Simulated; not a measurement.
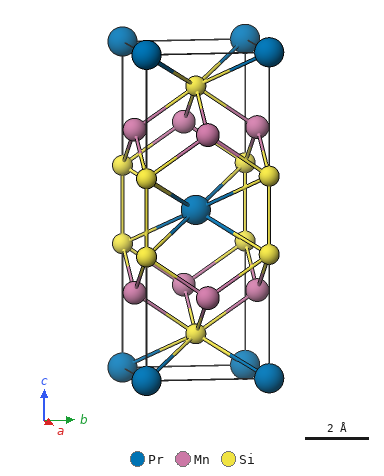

Ball-and-stick representation of a periodic structure, projected slightly off an axis. The lines enclose the conventional unit cell; boundary atoms appear with their images.

Lattice parameters: a = 4.019 Å, b = 4.019 Å, c = 10.546 Å, α = 90.00°, β = 90.00°, γ = 90.00°.

Contacts drawn as bonds: Mn–Si up to 3.06 Å, Pr–Si up to 3.92 Å, Si–Si up to 2.58 Å (cut-off distances).

**Count the atoms and give the formula.**

PrMn2Si2. The cell holds 2 Pr, 4 Mn, 4 Si, counting shared atoms by their share.

**Which of the Bravais lattices applies?**

Body-centred tetragonal.

**Which of the 230 space groups is it?**

I4/mmm (No. 139), with Pr on 2a, Mn on 4d and Si on 4e.

About the cell: it is a structure as deposited in the Crystallography Open Database, and it is unrelaxed. It went into a calculation with the program.

At this level of theory the cell isn't at rest (stretched, at -6 GPa), so its distances can differ from those at equilibrium, the more so the softer the solid.

Run time: the run behind this (5 atoms in its input) took 3.5 min (wall time) on one thread of Arm Neoverse V2, with a peak memory of 0.76 GiB. Command: `dft run input.yaml --threads 1 --pin off --max-ram 2560MiB --backend cpu --events-out ev --progress --plain --runs-dir out`. The host was shared, and the program was a development build.
